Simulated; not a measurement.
# Band-structure calculation, with input and output: RbLaS2 (part 2 of 2)

Continued. System: RbLaS2 (4 atoms in the cell). Method: DFT, HSE06, plane waves, PAW, no spin polarisation; cutoff 420 eV, 6×6×6 k-mesh, fixed occupations. The structure derives from an entry of the Crystallography Open Database. The geometry comes from this level: r2SCAN (a point of a series of strains). It belongs to a series of runs on one base structure; here: hydrostatic strain +1.9%.

Geometry of the input (Å; fractional positions):
```
2.1984  1.2693  7.8039
-2.1984  1.2693  7.8039
0.0000  -2.5385  7.8039
Rb 0.0000  0.0000  0.0000
La 0.5000  0.5000  0.5000
S  0.2314  0.2314  0.2314
S  0.7686  0.7686  0.7686
```

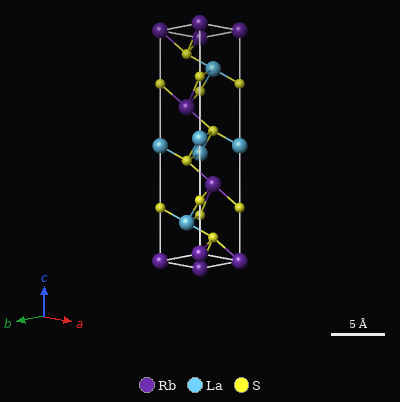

*The structure (ball-and-stick view of the cell 3 times as large as that of the calculation, set on its symmetry axes, seen at an oblique angle). An atom can appear more than once, as a periodic image.*

## The program's output, continued
```
SCF iter   1: F=—  HF=-11337.643581 eV  |F-HF|=—  |Δ(HF+E_count)|=         —  Δρ=2.34e-5  dr2=1.19e-6  ethr=6.40e-7  ⟨swp⟩=8.3  Hψ=2292  notcnv=0
preconditioner: auto → none  [insulator: Δε(μ)=3.574 eV  Ē_g=13.064 eV  n_scr=28 (ndim 8)  ℏωp=17.2 eV  f_vac=0.046]
SCF iter   2: F=—  HF=-11337.643581 eV  |F-HF|=—  |Δ(HF+E_count)|=   4.11e-8  Δρ=1.23e-5  dr2=2.34e-7  ethr=2.60e-9  ⟨swp⟩=6.5  Hψ=2634  notcnv=0  defer=8
SCF iter   3: F=—  HF=-11337.643581 eV  |F-HF|=—  |Δ(HF+E_count)|=   6.04e-7  Δρ=3.40e-6  dr2=2.97e-8  ethr=4.84e-10  ⟨swp⟩=5.6  Hψ=2543  notcnv=0  defer=133
SCF iter   4: F=—  HF=-11337.643581 eV  |F-HF|=—  |Δ(HF+E_count)|=   7.94e-9  Δρ=8.52e-7  dr2=1.78e-9  ethr=7.93e-11  ⟨swp⟩=5.2  Hψ=2145  notcnv=0  defer=95
SCF iter   5: F=-11337.643581 eV  HF=-11337.643581 eV  |F-HF|=5.88e-10  |Δ(HF+E_count)|=   9.13e-9  Δρ=4.89e-7  dr2=7.97e-10  ethr=3.09e-12  ⟨swp⟩=5.9  Hψ=2794  notcnv=0  defer=145
SCF 3 converged in 5 iterations: F = -11337.643581 eV  dr2 = 7.97e-10
  Residual-converged pass: ⟨swp⟩=3.0  Hψ=1479  notcnv=0  max |occ|·‖R‖ = 6.1e-7 eV (tolerance 6.3e-7 eV)  dr2=7.99e-10  dr2_onsite=9.36e-12  max |Δocc| = 0.0e0
hybrid outer 2: dexx = +7.966e-7 eV, tail = 1.09e-8 eV, Δε = 3.55e-3 eV (about 7.73e-5 eV left of the loop's levels), ΔF = 1.06e-2 eV/Å (tail 1.31e-3)
Exchange kernel: α = 0.2500, screened, ω = 0.2079 Å⁻¹, Wigner–Seitz truncation, v(0) = 1046.8988 eV·Å³, q-mesh 6×6×6, nearest image of the exchange supercell L = 26.38 Å, pair-density grid 27×27×54, without the augmentation charges, whose exchange is taken in its separable form by FFT convolution over the k-point mesh (the finest that the files' search goes to), smooth part of the exact exchange by density-matrix convolution
Frozen-core exchange: fock
SCF iter   1: F=—  HF=-11337.643581 eV  |F-HF|=—  |Δ(HF+E_count)|=         —  Δρ=8.08e-7  dr2=9.37e-10  ethr=1.71e-10  ⟨swp⟩=11.2  Hψ=2537  notcnv=0
preconditioner: auto → none  [insulator: Δε(μ)=3.575 eV  Ē_g=13.059 eV  n_scr=28 (ndim 8)  ℏωp=17.2 eV  f_vac=0.046]
SCF iter   2: F=-11337.643581 eV  HF=-11337.643581 eV  |F-HF|=2.22e-10  |Δ(HF+E_count)|=  1.22e-10  Δρ=3.61e-7  dr2=2.98e-10  ethr=2.85e-12  ⟨swp⟩=4.9  Hψ=2130  notcnv=0  defer=7
SCF 4 converged in 2 iterations: F = -11337.643581 eV  dr2 = 2.98e-10
  Residual-converged pass: ⟨swp⟩=3.0  Hψ=1551  notcnv=0  max |occ|·‖R‖ = 7.8e-7 eV (tolerance 8.3e-7 eV)  dr2=3.07e-10  dr2_onsite=1.23e-11  max |Δocc| = 0.0e0
```

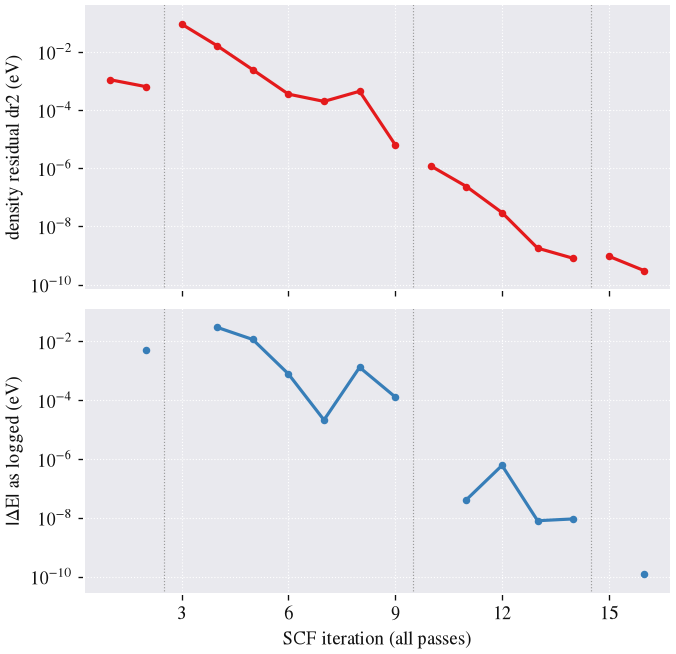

*Convergence of the self-consistent field: density residual dr2 and size of the energy change against the SCF iteration. The run starts with a semilocal functional; after that each stretch between dotted lines is one SCF of the hybrid functional between two exact rebuilds of the exchange operator by the outer loop. Early passes are stopped at a loose threshold.*

The passes take 2, 7, 5 and 2 iterations.

```
hybrid outer 3: dexx = +2.076e-10 eV, tail = 6.21e-10 eV, Δε = 2.53e-5 eV (about 8.53e-6 eV left of the loop's levels), ΔF = 6.10e-6 eV/Å (tail 1.93e-4)
the search or the solves at the SCF's close seem to have found levels that the self-consistency loop had missed (the run counts 12). By its estimate they hold under 1e-12 electrons; where the run keeps them, the occupations were computed again with them
NSCF: frozen V_eff on 9 k-points
hybrid SCF converged: 3 outer / 14 inner (+2 warm-up), last move |dexx| = 2.08e-10 eV, tail = 6.21e-10 eV
Stability not checked: this state was not tested for a lower state beside it, because the functional holds exact exchange (a hybrid, or Hartree-Fock), whose exchange loop this test does not read (fock_operator; see scf.lower_state_search)
Free energy (F): -11337.643581 eV
Frozen-core exchange: fock
Harris-Foulkes:  -11337.643581 eV  (|F-HF|=2.22e-10)
Internal energy: -11337.643581 eV  (E = F + TS)
E sigma→0 (E₀):  -11337.643581 eV
Fermi energy:    4.077598 eV
--- Per-component energies (eV) ---
  E_band       = -208.145170
  E_kinetic    = 595.535800
  E_local      = -1281.305525  (includes V_loc(G=0)·N_el)
  E_nonlocal   = 323.053844
  E_hartree    = 384.167030
  E_xc         = -374.343941
  E_vxc        = -369.182826  (∫ρ·V_xc dr)
  E_exx        = -64.497913  (= α·E_x^exact, valence–valence)
  E_paw        = -9268.976801  (= ΣΔE_a)
  E_vpaw       = -115.584729  (= ΣTr[D̂ρ^β])
  E_aug_tail   = 0.000002  (compensation charges beyond the density's cutoff)
  E_ewald      = -1650.550216
  E_core_change = -0.725862  (= ΣΔE_core)
  E_smearing   = -0.000000  (= −TS)
  E_closure    = -0.000000  (closes the sum)
  Σ components = -11337.643581   (vs F -11337.643581, Δ=0.00e0)
--- Forces (eV/Å), atoms counted from 1 ---
  atom   1  Rb    -0.00000000     0.00000000    -0.00000000
  atom   2  La     0.00000000    -0.00000000    -0.00000000
  atom   3  S      0.00000000    -0.00000000    -0.06487182
  atom   4  S     -0.00000000     0.00000000     0.06487182
  max |Σ_I F_I| component: 1.39e-17 eV/Å
--- Stress (GPa, compression-positive) ---
       -2.348221       0.000000      -0.000000
        0.000000      -2.348221       0.000000
        0.000000       0.000000      -1.802193
  P = ⅓ Tr σ = -2.1662 GPa (-21.662 kbar)
--- Band table (eV; the first three rows and the last of 32) ---
  k-point 0: bands = ["-29.3969", "-23.5098", "-12.2325", "-11.8081", "-11.8081", "-7.5516", "-7.1381", "-6.3630", "-6.3630", "-5.9567", "1.9004", "2.5681", "2.5681", "3.9039", "4.0776", "4.0776", "8.5364", "8.7476", "8.7476", "9.2035", "9.8584"]
  k-point 1: bands = ["-29.3905", "-23.5050", "-12.1842", "-11.9678", "-11.8312", "-7.3814", "-7.1564", "-6.3895", "-6.3804", "-6.0627", "2.1539", "2.5657", "2.6846", "3.4497", "3.9183", "3.9791", "8.4926", "9.1081", "9.1281", "9.4000", "9.8989"]
  k-point 2: bands = ["-29.3777", "-23.4953", "-12.2674", "-12.0651", "-11.8767", "-7.3941", "-6.9475", "-6.4151", "-6.4070", "-6.2197", "2.2543", "2.6063", "2.8621", "3.1005", "3.7147", "3.8517", "8.2219", "9.4805", "9.5559", "9.7042", "10.0636"]
  k-point 31: bands = ["-29.3969", "-23.5099", "-12.2292", "-11.8081", "-11.8081", "-7.7543", "-6.7549", "-6.3630", "-6.3630", "-6.1522", "2.2744", "2.6081", "2.6081", "3.3002", "3.9990", "3.9990", "8.8204", "8.8204", "9.1305", "9.2210", "10.0059"]
```

## File bands.tsv
```
# k_distance	band_0	band_1	band_2	band_3	band_4	band_5	band_6	band_7	band_8	band_9	band_10	band_11	band_12	band_13	band_14	band_15	band_16	band_17	band_18	band_19	band_20
# fermi_ev = 4.077598
# lock_threshold_ev = 1e-6
# [0, 0, 0] at k_distance = 0.000000
# [0.5, 0.5, 0.5] at k_distance = 0.402570
# [0.8156973669, 0.1843026331, 0.5] at k_distance = 1.304839
# [0.5, -0.1843026331, 0.1843026331] at k_distance = 1.587061
# [0.5, 0, 0] at k_distance = 2.113801
# [0.3421513166, -0.3421513166, 0] at k_distance = 2.621288
# [0.6578486834, 0, 0.3421513166] at k_distance = 2.893194
# [0.5, 0, 0.5] at k_distance = 3.344329
# [0, 0.5, 0.5] at k_distance = 4.773338
# levels_relative_to = fermi_ev
# free_energy_ev = -11337.643581
# largest_residual_norms_ev = 7.950e-5 8.503e-5 3.073e-4 3.159e-4 3.291e-4 6.993e-4 3.973e-4 4.939e-4 4.094e-4 3.668e-4 1.353e-3 2.196e-3 2.042e-3 1.753e-3 3.200e-3 3.148e-3 2.303e-3 2.850e-3 2.522e-3 3.531e-3 2.656e-3
0.000000	-33.474494	-27.587420	-16.310078	-15.885704	-15.885704	-11.629232	-11.215663	-10.440558	-10.440558	-10.034253	-2.177163	-1.509478	-1.509478	-0.173745	0.000000	0.000000	4.458845	4.670029	4.670029	5.125858	5.780766
0.402570	-33.474490	-27.587460	-16.306817	-15.885707	-15.885707	-11.831930	-10.832509	-10.440641	-10.440641	-10.229793	-1.803214	-1.469477	-1.469477	-0.777357	-0.078571	-0.078571	4.742806	4.742806	5.052951	5.143412	5.928274
1.304839	-33.445798	-27.565629	-16.305127	-16.239567	-16.075155	-11.236350	-11.140575	-10.472906	-10.472510	-10.448697	-1.547458	-1.464963	-1.278388	-0.824380	-0.813021	-0.433503	4.494401	5.105052	5.358923	5.889511	6.104430
1.587061	-33.445798	-27.565629	-16.305127	-16.239567	-16.075155	-11.236350	-11.140575	-10.472906	-10.472510	-10.448697	-1.547458	-1.464963	-1.278388	-0.824380	-0.813021	-0.433503	4.494401	5.105052	5.358923	5.889511	6.104430
2.113801	-33.448881	-27.567975	-16.472079	-16.088815	-15.976693	-11.599552	-10.716091	-10.579067	-10.509846	-10.385527	-2.061823	-1.176579	-1.113293	-0.899623	-0.578450	-0.395201	4.036613	5.393151	5.834546	5.946840	6.053698
2.621288	-33.445701	-27.565555	-16.291016	-16.255937	-16.074795	-11.196655	-11.183002	-10.476570	-10.458121	-10.456243	-1.558459	-1.440424	-1.296793	-0.834128	-0.804246	-0.429193	4.515780	5.207140	5.253853	5.882818	6.077514
2.893194	-33.445701	-27.565555	-16.291016	-16.255937	-16.074795	-11.196655	-11.183002	-10.476570	-10.458121	-10.456243	-1.558459	-1.440424	-1.296793	-0.834128	-0.804246	-0.429193	4.515780	5.207140	5.253853	5.882818	6.077514
3.344329	-33.448880	-27.567967	-16.473216	-16.089493	-15.976755	-11.404818	-11.141704	-10.516104	-10.509063	-10.203623	-2.283713	-1.243696	-1.022544	-0.949896	-0.311715	-0.291939	3.574641	5.702055	5.952738	5.975033	6.024437
4.773338	-33.448880	-27.567967	-16.473216	-16.089493	-15.976755	-11.404818	-11.141704	-10.516104	-10.509063	-10.203623	-2.283713	-1.243696	-1.022544	-0.949896	-0.311715	-0.291939	3.574641	5.702055	5.952738	5.975032	6.024437
```

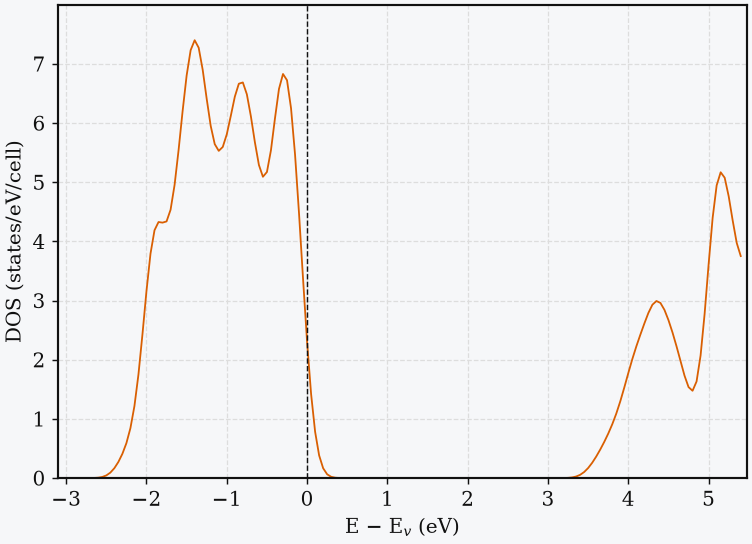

*Density of states (the curve is built from the levels of the k mesh with Gaussians 0.3 eV wide, which also blur the band edges), with energies from the valence-band top.*

There is a gap of 3.57 eV on the k-point mesh. Small ripples come from the finite k-point mesh.

Time and hardware: the HSE06 single point behind this (4 atoms in its input) needed 4.6 min of wall time on 4 threads of Arm Neoverse V1, with a peak memory of 3.4 GiB. Command: `dft run input.yaml --threads 4 --pin off --max-ram 4608MiB --backend cpu --events-out ev --progress --plain --runs-dir out`. The host was shared, and the program was a development build.
